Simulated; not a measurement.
The input:

```
crystal:
  lattice:
    - [2.0188599039, 1.165589309, 7.0598215774]
    - [-2.0188599039, 1.165589309, 7.0598215774]
    - [0.0, -2.331178618, 7.0598215774]
  atoms:
    - { symbol: Na, position: [0.5, 0.5, 0.5] }
    - { symbol: In, position: [0.0, 0.0, 0.0] }
    - { symbol: Se, position: [0.2597899717, 0.2597899717, 0.2597899717] }
    - { symbol: Se, position: [0.7402100283, 0.7402100283, 0.7402100283] }
basis:
  ecutwfc: 420
kpoints:
  mp_grid: { grid: [9, 9, 9] }
  band_path:
    path:
      - [[0.0, 0.0, 0.0], [0.5, 0.5, 0.5], [0.81516093, 0.18483907, 0.5]]
      - [[0.5, -0.18483907, 0.18483907], [0.5, 0.0, 0.0], [0.0, 0.0, 0.0], [0.34241954, -0.34241954, 0.0]]
      - [[0.65758046, 0.0, 0.34241954], [0.5, 0.0, 0.5], [0.0, 0.0, 0.0]]
    npoints: 14
hamiltonian:
  xc: pbe
scf:
  occupations: { method: gaussian, width: 0.02 }
output:
  forces: true
  stress: true
  eigenvalues: true
  populations: true
  dos: { projected: true, de: 0.02, nscf_kmesh: { grid: [14, 14, 14] } }
  bader: true
```

What does the calculation give for the electronic structure? The path is Γ–T–H2|H0–L–Γ–S0|S2–F–Γ.

A semiconductor. The gap along this path is 1.02 eV and indirect, from the valence-band top between F and Γ to the conduction-band bottom at Γ; the smallest direct gap is 1.12 eV, at Γ. The top valence band spans 0.8 eV and the lowest conduction band 1.8 eV. The direct gaps are 1.12 eV at Γ, 1.27 eV at F and 2.40 eV at T.

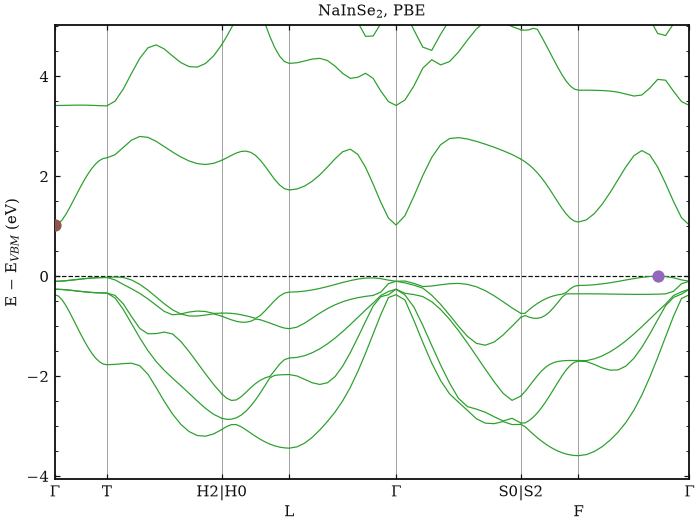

Band structure. Energies are counted from the top of the valence band.

Run time: the PBE single point behind this (4 atoms in its input) took 74 s on one thread (processor not recorded). The program was a development build.
